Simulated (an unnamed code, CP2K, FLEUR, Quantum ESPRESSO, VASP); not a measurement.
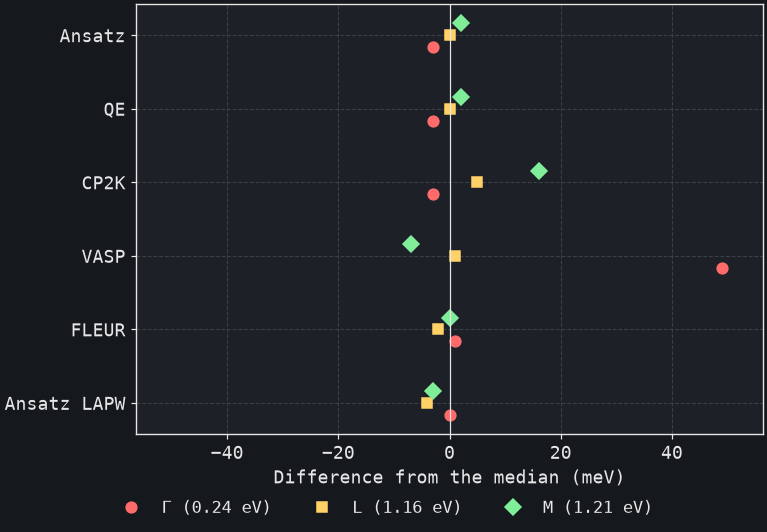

Lowest conduction level at each named k point, counted from the valence-band top at Γ, for wurtzite GaAs, space group P6_3mc, 4 atoms in the cell; a = 3.994 Å, c = 6.586 Å (hexagonal axes). Six runs by five programs used LDA (no spin polarisation, no spin-orbit coupling) on the same cell and 8×8×4 k mesh. The plot shows each result less the median of the plane-wave and all-electron runs, which the legend gives.

### What spread should one expect between these programs?

The plane-wave and all-electron programs (Quantum ESPRESSO, VASP, FLEUR, the unnamed code and unnamed-code LAPW) agree within 53 meV at these points; their potentials differ as well, also in the shells treated as valence.

| program | kind | valence electrons | Γ (eV) | L (eV) | M (eV) |
| --- | --- | --- | --- | --- | --- |
| unnamed-code LAPW | all-electron | – | 0.239 | 1.152 | 1.210 |
| FLEUR | all-electron | – | 0.240 | 1.154 | 1.213 |
| VASP | plane waves | 36 | 0.288 | 1.157 | 1.206 |
| CP2K | local basis | 36 | 0.236 | 1.161 | 1.229 |
| Quantum ESPRESSO | plane waves | 56 | 0.236 | 1.156 | 1.215 |
| unnamed code | plane waves | 56 | 0.236 | 1.156 | 1.215 |

Settings. all-electron LAPW, Fermi-Dirac smearing of 0.05 eV (unnamed code). all-electron, Fermi-Dirac smearing of 0.05 eV (FLEUR MaX-R8.1 (later development tree)). VASP PAW LDA potentials, release 64 (As, Ga_d), 520 eV cutoff, Fermi-Dirac smearing of 0.05 eV (VASP). GTH_POTENTIALS As GTH-PADE-q5, Ga GTH-PADE-q13; TZVP-MOLOPT-PBE-GTH basis, Fermi-Dirac smearing of 0.1 eV (CP2K 2026.2). PseudoDojo 0.4.1 SR LDA standard, 1088 eV cutoff, Fermi-Dirac smearing of 0.05 eV (Quantum ESPRESSO 7.5). PseudoDojo standard (LDA files), 1088 eV cutoff, Fermi-Dirac smearing of 0.05 eV (unnamed code).

Spin-orbit coupling is left out, which matters for As. LDA, GGA and most meta-GGA functionals understate gaps. The usual form of GaAs is zincblende. CP2K: the basis of atomic orbitals isn't converged, which shifts gaps and empty levels.

Wall-clock times with 4 atoms in the input: LDA band structure in the unnamed code, 18 s on 2 threads; LDA single point in the unnamed code, 29 s on 2 threads. Each time covers all that its run computed. The hosts were shared, and the unnamed code was a development build.
